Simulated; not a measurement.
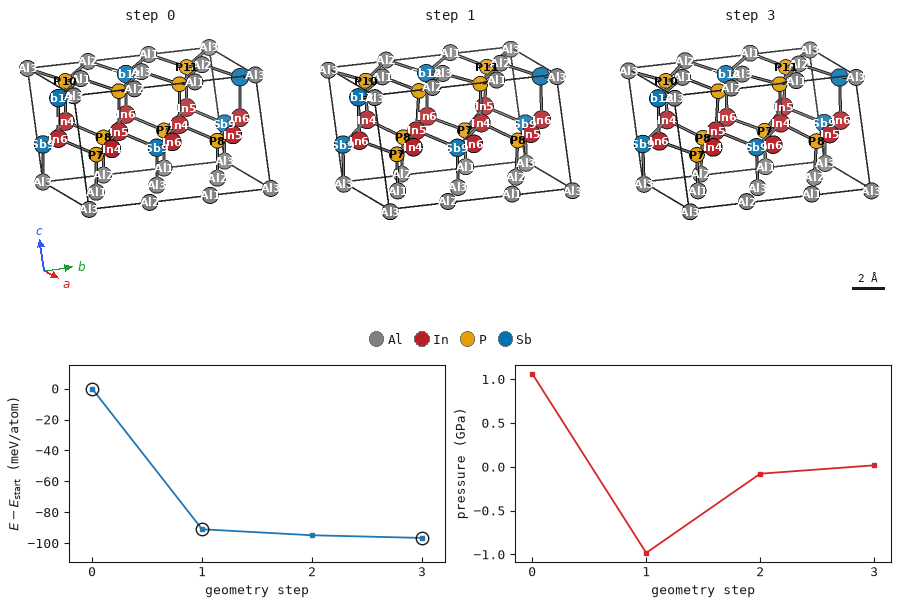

Frames of a relaxation of solid Al3In3Sb2P4 (set up in Cm), marked on the history of the run. A ball-and-stick model of the conventional cell (2 times the calculation's cell), seen slightly off an axis. Lengths and directions refer to the drawn axes.

Case: 4 of 6 Sb sites taken by P, cell and atoms relaxed.

These are results of DFT r2SCAN, scalar-relativistic, plane waves, PAW, not measurements. Settings: plane-wave cutoff 500 eV; k-point mesh 4 × 6 × 6; occupations gaussian; smearing width 0.02 eV; no spin polarisation; cell and atoms relaxed; force threshold 0.015 eV/Å; at most 60 steps.

**What happens along the run?**

The run was cut off at its time limit before it had confirmed the relaxation, so the last structure need not be the relaxed one. The energy falls by 96.6 meV per atom in 3 geometry steps. The largest force component goes from 1.9 to 0.042 eV/Å. The pressure goes from 1.06 to 0.02 GPa. The largest move relative to the cell is that of In6, 0.22 Å along [1 0 −1]. By element the largest moves are In 0.22 Å, Al 0.20 Å, P 0.05 Å, Sb 0.04 Å. Cell: a 7.241 → 7.228 Å (−0.2 %), b 12.542 → 12.520 Å (−0.2 %), c 7.250 → 7.243 Å (−0.1 %). Volume −0.5 %. Near-neighbour distances that change, for instance: Al1–Sb12 2.527 → 2.710 Å, In4–Sb9 2.604 → 2.762 Å, Al3–Sb9 2.459 → 2.604 Å, Al3–Sb12 2.527 → 2.663 Å. Among the angles between lasting bonds that change: Al3–Sb9–In6 112.0° → 103.2°, P10–Al3–P11 111.6° → 120.5°, P7–In6–P8 106.8° → 115.5°. The space group stays Cm (No. 8). From step 0 to 1: In6 moves most (0.20 Å), volume +1.2 %, energy −91.0 meV per atom. From step 1 to 3: Sb9 moves most (0.05 Å), volume −1.6 %, energy −5.6 meV per atom.

```
step  E − E(0), meV/atom  largest force component, eV/Å  pressure, GPa  volume, Å³/atom
   0                0.00                         1.9307           1.06           25.871
   1              -90.96                         0.4770          -0.98           26.171
   2              -94.82                         0.1915          -0.08           25.782
   3              -96.56                         0.0417           0.02           25.740
```

Run time: the r2SCAN cell relaxation behind this (12 atoms in its input) was stopped at its time limit after 8.5 min of wall time on 2 threads of Arm Neoverse V2, with a peak memory of 1.7 GiB. Launch command: `dft run input.yaml --threads 2 --pin off --max-ram 5120MiB --backend cpu --events-out ev --progress --plain --runs-dir out`. The host was shared with other jobs. The program was a development build.
